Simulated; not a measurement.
BaHI and related structures: several calculations on one system

**1. Relaxation**

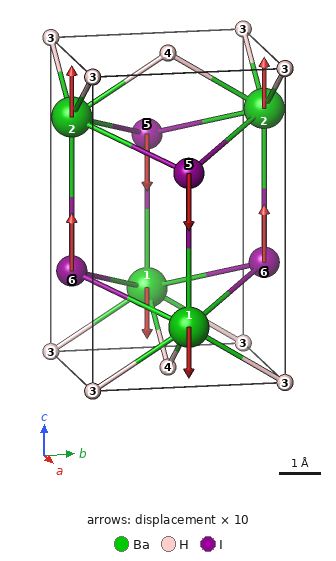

A relaxation of crystalline BaHI (set up in P4/nmm). The starting structure is drawn; red arrows show the displacements (the part carried along by the change of the cell is left out), 10 times their true length.

Style: ball-and-stick. Shown: the cell of the calculation, slightly off an axis.

Computed with an electronic-structure code, DFT PBEsol, scalar-relativistic, plane waves, PAW. Set-up: plane-wave cutoff 420 eV; k-point mesh 6 × 6 × 4; occupations gaussian; smearing width 0.02 eV; no spin polarisation; cell and atoms relaxed; force threshold 0.005 eV/Å; at most 80 steps.

Describe the change and its energy.

Answer. The energy falls by 49.3 meV per atom in 4 accepted moves (5 points after the start). Largest force component: 0.59 eV/Å at the start, 0.0039 eV/Å at the end. The pressure goes from −2.44 to 0.01 GPa. At 1 point the geometry stayed and the basis and grid were re-selected for the new cell (energy shift of 0.5 meV per atom at most each time). The largest moves relative to the cell, 0.15 Å, are those of I5 and I6. I5 goes along −c. By element the largest moves are I 0.15 Å, Ba 0.13 Å. H stays in place. Cell: a = b 4.828 → 4.666 Å (−3.4 %), c 7.867 → 7.550 Å (−4.0 %). Volume −10.4 %. Near-neighbour distances that change, for instance: Ba1–I5 3.855 → 3.683 Å, Ba1–H3 2.839 → 2.673 Å, Ba1–I5 (another image) 4.012 → 3.867 Å, Ba1–I6 3.564 → 3.531 Å. Bond angles that change, for instance: Ba1–I6–Ba1 146.6° → 138.3°, Ba1–H3–Ba1 116.5° → 121.6°, Ba1–I6–Ba2 73.3° → 69.1°. The space group stays P4/nmm (No. 129).

**2. Relaxation**

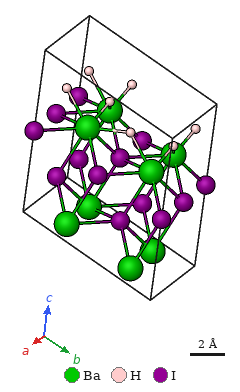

A defect cell of composition Ba8H7I8 (cell charge +1), before the relaxation. Style: ball-and-stick. Shown: the cell of the calculation (origin shifted), slightly off an axis.

Case: H vacancy, atoms relaxed.

These are results of DFT PBEsol, scalar-relativistic, plane waves, PAW, not measurements.

The input:
```yaml
crystal:
  lattice:
    - [0.0, 9.3316605522, 0.0]
    - [-9.3316605522, 0.0, 0.0]
    - [4.6658302761, -4.6658302761, 7.5497998401]
  atoms:
    - { symbol: Ba, position: [0.3363950593, 0.5863950593, 0.1727901186] }
    - { symbol: Ba, position: [0.8363950593, 0.5863950593, 0.1727901186] }
    - { symbol: Ba, position: [0.3363950593, 0.0863950593, 0.1727901186] }
    - { symbol: Ba, position: [0.8363950593, 0.0863950593, 0.1727901186] }
    - { symbol: Ba, position: [0.4136049407, 0.6636049407, 0.8272098814] }
    - { symbol: Ba, position: [0.9136049407, 0.6636049407, 0.8272098814] }
    - { symbol: Ba, position: [0.4136049407, 0.1636049407, 0.8272098814] }
    - { symbol: Ba, position: [0.9136049407, 0.1636049407, 0.8272098814] }
    - { symbol: H, position: [0.5, 0.5, 0.0] }
    - { symbol: H, position: [0.0, 0.0, 0.0] }
    - { symbol: H, position: [0.5, 0.0, 0.0] }
    - { symbol: H, position: [0.25, 0.25, 0.0] }
    - { symbol: H, position: [0.75, 0.25, 0.0] }
    - { symbol: H, position: [0.25, 0.75, 0.0] }
    - { symbol: H, position: [0.75, 0.75, 0.0] }
    - { symbol: I, position: [0.580298004, 0.830298004, 0.660596008] }
    - { symbol: I, position: [0.080298004, 0.830298004, 0.660596008] }
    - { symbol: I, position: [0.580298004, 0.330298004, 0.660596008] }
    - { symbol: I, position: [0.080298004, 0.330298004, 0.660596008] }
    - { symbol: I, position: [0.169701996, 0.419701996, 0.339403992] }
    - { symbol: I, position: [0.669701996, 0.419701996, 0.339403992] }
    - { symbol: I, position: [0.169701996, 0.919701996, 0.339403992] }
    - { symbol: I, position: [0.669701996, 0.919701996, 0.339403992] }
total_charge: 1
basis:
  ecutwfc: 420
kpoints:
  mp_grid: { grid: [4, 4, 4] }
hamiltonian:
  xc: pbesol
scf:
  occupations: { method: gaussian, width: 0.05 }
output:
  forces: true
  stress: true
  eigenvalues: true
  write_density: true
  write_potential: true
  elf: true
  volumetric_format: npy
relax:
  adjacent_minimum: "off"
  f_tol: 0.02
  max_steps: 50
```

Launched with:
```bash
dft run input.yaml --threads 4 --pin off --max-ram 9216MiB --backend cpu --events-out ev --progress --plain --runs-dir out
```

Q: Predict the outcome.

A: After 3 accepted moves (4 points after the start) the energy has fallen by 0.336 eV per cell of the calculation. Largest force component: 0.73 eV/Å at the start, 0.012 eV/Å at the end. 1 step only repeated the SCF at the same geometry. The largest moves, 0.16 Å, are those of I18, I19, I20 and I22. I19 goes along [0 1 2]. By element the largest moves are I 0.16 Å, Ba 0.15 Å, H 0.01 Å. The cell stays as it was. Some distances before and after: Ba3–I18 3.683 → 3.803 Å, Ba1–H9 2.673 → 2.581 Å, Ba1–I21 3.531 → 3.448 Å, Ba1–I16 3.683 → 3.605 Å. Bond angles that change, for instance: Ba6–I18–Ba8 82.7° → 89.7°, Ba1–H12–Ba8 103.8° → 110.4°, Ba2–I18–Ba6 69.1° → 74.5°.

Step by step:

```csv
step,"E − E(0), meV/atom","largest force component, eV/Å",note
0,0.00,0.7320,
1,-10.99,0.3802,
2,-14.23,0.0812,
3,-14.60,0.0119,
4,-14.60,0.0119,"same geometry, SCF repeated"
```

The end point in the same view:

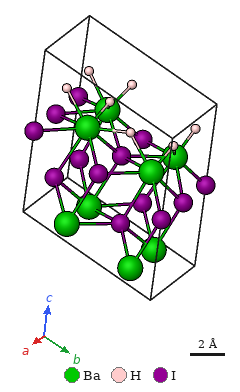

Limits of the set-up: the cell is charged, on a uniform background, and energies carry no finite-size correction.

**3. Vacancy jump**

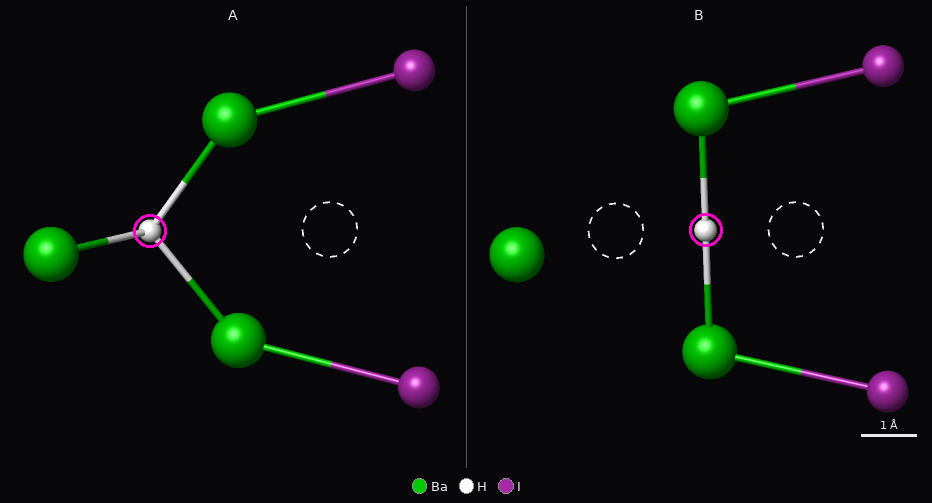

A vacancy jump of hydrogen in BaHI (P4/nmm phase), in a cell of charge +1 (on a uniform background) with 23 atoms, whose images lie 9.3 Å apart. One frame is the relaxed vacancy; in the other the neighbouring H atom (ringed) was set half-way along its jump of 3.30 Å and all atoms were relaxed in the symmetry of that start. Dashed circles mark empty sites. A ball-and-stick model of the slice 3.8 Å thick through the jump, out to 4.4 Å from its middle, seen across the jump.

Method: DFT PBEsol, scalar-relativistic, plane waves, PAW. Settings: plane-wave cutoff 420 eV; k-point mesh 4 × 4 × 4; occupations gaussian; smearing width 0.05 eV; no spin polarisation; atoms relaxed in a fixed cell; force threshold 0.02 eV/Å.

Which frame is the half-way one, and how far apart are the two in energy?

Answer. Frame B is the half-way start after relaxation. It lies 0.82 eV above the relaxed vacancy. The atom stays half-way, on the straight line. The symmetry of the start was kept and can hold it there, so for a path with one hump at the middle this is the barrier or an upper bound to it. There it has 2 Ba as nearest neighbours, the closest at 2.38 Å. The gap on the mesh is 2.19 eV with the relaxed vacancy and 1.98 eV half-way.

Limits of the set-up: the cell is charged, on a uniform background, and energies carry no finite-size correction.

Wall time of the runs, where recorded: PBEsol cell relaxation (6 atoms), 16 s; PBEsol relaxation (2 runs, 23 atoms), 3.2 to 3.8 min each. They ran on 4 threads of Arm Neoverse V2. The times give a sense of scale, and aren't a controlled comparison. The hosts were shared with other jobs. The program was a development build.
